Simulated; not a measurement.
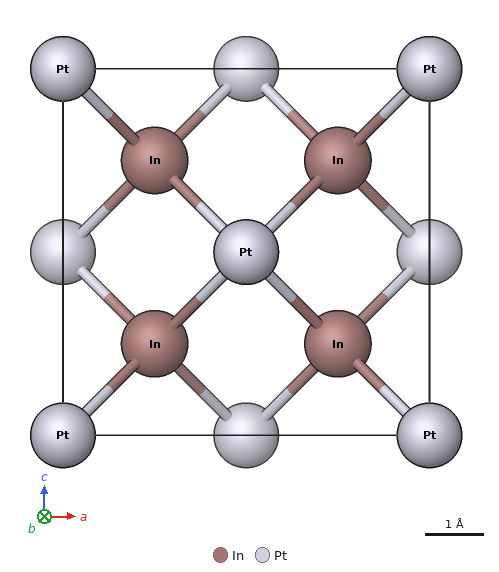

Starting structure of solid In2Pt (set up in Fm-3m). Style: ball-and-stick. Shown: the conventional cell (4 times the calculation's cell), along the b axis. Lengths and directions refer to the drawn axes.

Method: DFT PBE, scalar-relativistic, plane waves, PAW.

The input:
```yaml
crystal:
  lattice:
    - [0.0, 3.182, 3.182]
    - [3.182, 0.0, 3.182]
    - [3.182, 3.182, 0.0]
  atoms:
    - { symbol: In, position: [0.25, 0.25, 0.25] }
    - { symbol: In, position: [0.75, 0.75, 0.75] }
    - { symbol: Pt, position: [0.0, 0.0, 0.0] }
basis:
  ecutwfc: 420
kpoints:
  mp_grid: { grid: [12, 12, 12] }
hamiltonian:
  xc: pbe
scf:
  occupations: { method: gaussian, width: 0.1 }
output:
  forces: true
  stress: true
  eigenvalues: true
  write_density: true
  write_potential: true
  elf: true
  volumetric_format: npy
relax:
  adjacent_minimum: "off"
  f_tol: 0.005
  max_steps: 80
  cell: { stress_tol: 0.05 }
```

Run as
```bash
dft run input.yaml --threads 1 --pin off --max-ram 2560MiB --backend cpu --events-out ev --progress --plain --runs-dir out
```

Where does the relaxation end?

Answer. No atom moves by more than 0.005 Å relative to the cell. The volume changes by +5.4 %, with a = b = c 6.364 → 6.477 Å (+1.8 %). Some distances before and after: In1–Pt3 2.756 → 2.805 Å. The space group stays Fm-3m (No. 225). Over 3 accepted moves (5 points after the start) the energy falls by 18.9 meV per atom. All forces vanish by symmetry, so only the cell relaxes. The pressure goes from 5.53 to −0.02 GPa. The line search rejected the trial step at point 1 of the run, counted from 0. At 1 point the geometry stayed and the basis and grid were re-selected for the new cell (energy shift of 0.5 meV per atom at most each time). Cost: 37 s on 1 thread of Arm Neoverse V2, on a shared host, peak memory 0.42 GiB.

History of the run:

```tsv
step	E − E(0), meV/atom	pressure, GPa	volume, Å³/atom	note
0	0.00	5.53	21.479	
1	13.28	-5.33	24.353	rejected
2	-17.80	-0.82	22.852	
3	-18.42	-0.10	22.665	
4	-18.43	0.00	22.641	
5	-18.90	-0.02	22.641	same geometry, new basis
```

The end point in the same view:

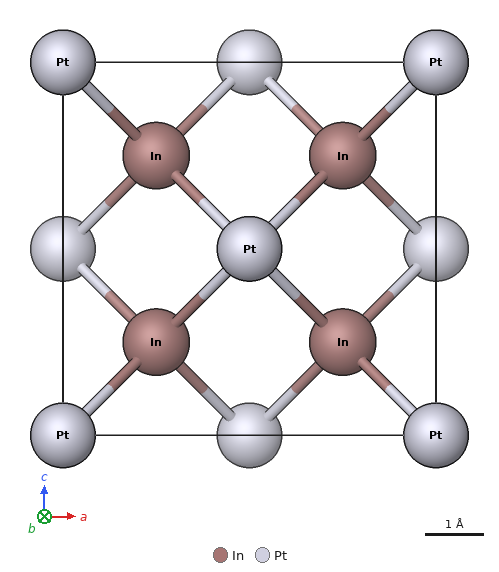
